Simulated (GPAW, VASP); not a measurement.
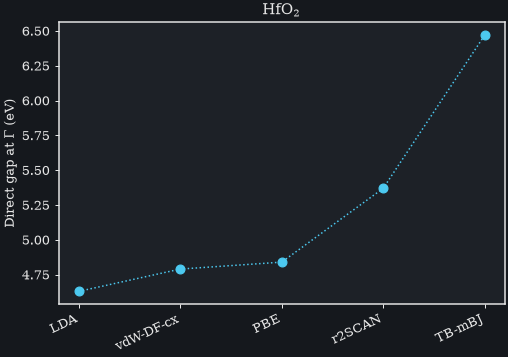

Direct gap at Γ, by several methods on one cell of HfO₂, space group P4_2/nmc, 6 atoms in the cell; a = 3.558 Å, c = 5.172 Å (tetragonal axes). All runs are without spin-orbit coupling and carry no moments. The smallest gap is indirect or lies off these points.

How do the methods rank at Γ?

From low to high: LDA 4.63, vdW-DF-cx 4.79, PBE 4.84, r2SCAN 5.37, TB-mBJ 6.47 eV. Too close to rank are vdW-DF-cx against PBE (different programs, potentials and meshes).

| method | program | Γ (eV) |
| --- | --- | --- |
| LDA | VASP | 4.63 |
| vdW-DF-cx | GPAW | 4.79 |
| PBE | VASP | 4.84 |
| r2SCAN | VASP | 5.37 |
| TB-mBJ | VASP | 6.47 |

Settings. LDA: VASP PAW LDA potentials, release 64 (Hf_pv, O), 8×8×6 k mesh, 520 eV cutoff, Gaussian smearing of 0.02 eV (VASP 6.6.1). vdW-DF-cx: GPAW PAW data sets (gpaw-data 1.2.1), 7×7×5 k mesh, 800 eV cutoff, Fermi-Dirac smearing of 0.05 eV (GPAW 26.7.0). PBE: VASP PAW PBE potentials, release 64 (Hf_pv, O), 11×11×8 k mesh, 800 eV cutoff, Gaussian smearing of 0.01 eV (VASP). r2SCAN: VASP PAW PBE potentials, release 64 (Hf_pv, O), 8×8×6 k mesh, 520 eV cutoff, Gaussian smearing of 0.02 eV (VASP 6.6.1). TB-mBJ: VASP PAW PBE potentials, release 64 (Hf_pv, O), 8×8×6 k mesh, 520 eV cutoff, Gaussian smearing of 0.02 eV (VASP).

These are five of the 8 methods that were run on this cell. Runs that lie over 0.07 eV from the median of the programs for their method weren't drawn. The runs come from different programs and meshes, which adds differences of its own. Spin-orbit coupling is left out, which matters for Hf. The usual form of HfO2 is monoclinic. LDA, GGA and most meta-GGA functionals understate gaps. vdW-DF-cx, r2SCAN and TB-mBJ: the PAW data sets were made with another functional. TB-mBJ: this is a model potential built to give gaps, with no total energy. Over all k points computed the smallest gap is 4.55 eV in LDA, 4.72 eV in vdW-DF-cx, 4.76 eV in PBE, 5.29 eV in r2SCAN and 6.41 eV in TB-mBJ, and a mesh with an odd division can miss a smaller one.

Wall times: vdW-DF-cx single point in GPAW, 96 s on one thread. Between them, the runs used 1 to 2 threads or MPI ranks of Intel Xeon 6975P-C (Granite Rapids) or Intel Xeon at 2.7 GHz. The hosts were shared with other jobs, which can slow a run.
